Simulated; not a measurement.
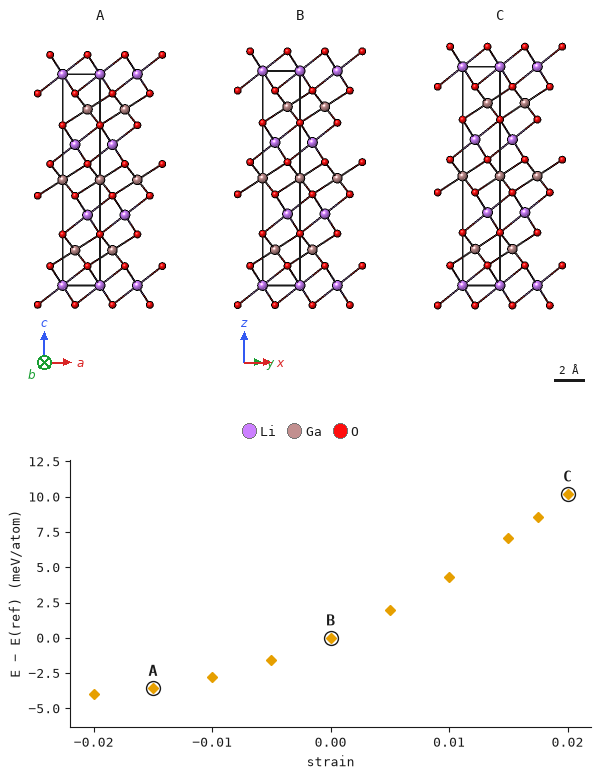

Crystalline LiGaO2 (R-3m): the cell is strained along z alone, with the atoms kept at their fractional coordinates. x, y and z are the Cartesian axes of the input. The lettered frames are marked on the plot. The picture is a ball-and-stick view of the conventional cell (3 times the calculation's cell), repeated 2 × 2 × 1 with one cell outlined, seen along the b axis. Lengths and directions refer to the drawn axes.

Method: DFT LDA, scalar-relativistic, plane waves, PAW. (plane-wave cutoff 420 eV; k-point mesh 9 × 9 × 9; occupations gaussian; smearing width 0.05 eV; no spin polarisation). Energies (free energies at the smearing named) are counted from the cell as listed in its source, which wasn't relaxed.

Question: Read off the main features of the energy profile.

Answer: Of the computed points the lowest is at the strain −0.02, −3.9 meV/atom. The energy is still falling at the end of the range, so the minimum along this coordinate lies there or beyond. The end points stand at −3.9 meV/atom (−0.02) and 10.2 meV/atom (0.02). The unrelaxed reference is under a pressure of −6.3 GPa, which tilts the curve. The distortion keeps the space group R-3m. At the strain −0.02 the cell of the drawing goes c 14.466 → 14.177 Å.

Run times: 10 of the runs behind this (LDA single point; inputs of 4 atoms) took 2.9 to 3.2 s of wall time each (median 3.1 s), on one thread (processor not recorded). The program was a development build.
